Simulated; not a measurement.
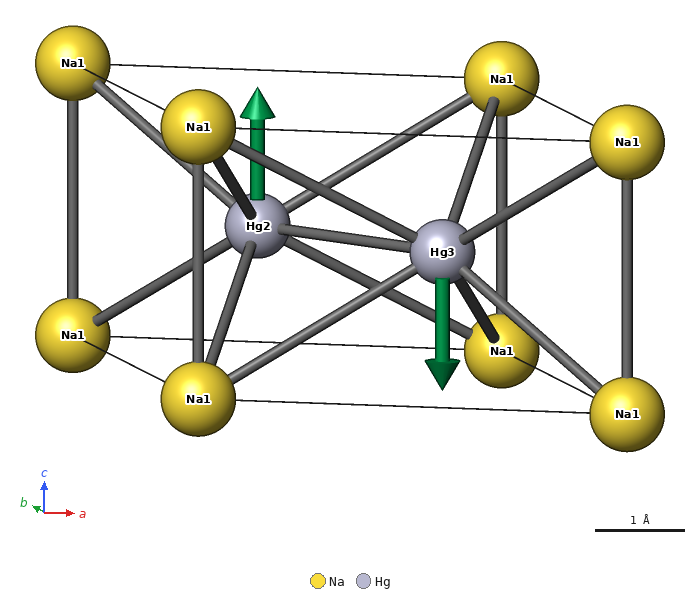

The lowest optical mode of crystalline NaHg2, space group P6/mmm (No. 191), at the zone centre. The green arrows are the displacements of the atoms (eigenvector over the root of the mass), of arbitrary overall length and sign. The picture is a ball-and-stick view of the cell of the calculation, seen slightly off an axis.

These are results of DFT LDA, scalar-relativistic, plane waves, PAW, not measurements. (plane-wave cutoff 420 eV; k-point mesh 12 × 12 × 14; occupations fermi dirac; smearing width 0.15 eV; no spin polarisation)

The frequencies depend somewhat on the k-mesh and the smearing.

> Is the structure stable against all modes at this point?

Yes: this softest mode has a real frequency, and so have all others here. That speaks for this wave vector alone: the rest of the zone isn't judged here. This is the B₁g mode at 35 cm⁻¹, the lowest optical level, silent by symmetry (neither infrared- nor Raman-active). The Na atoms stay at rest; all motion is along c; atoms of one kind move against one another, with no net shift of their sublattice.

A run of the LDA phonon calculation behind this took 5 min on one thread of Arm Neoverse V1, with a peak memory of 1.6 GiB. Command: `dft run input.yaml --threads 1 --pin off --max-ram 3072MiB --backend cpu --events-out ev --progress --plain --runs-dir out`. The host was shared, so the time is rough. The program was a development build.
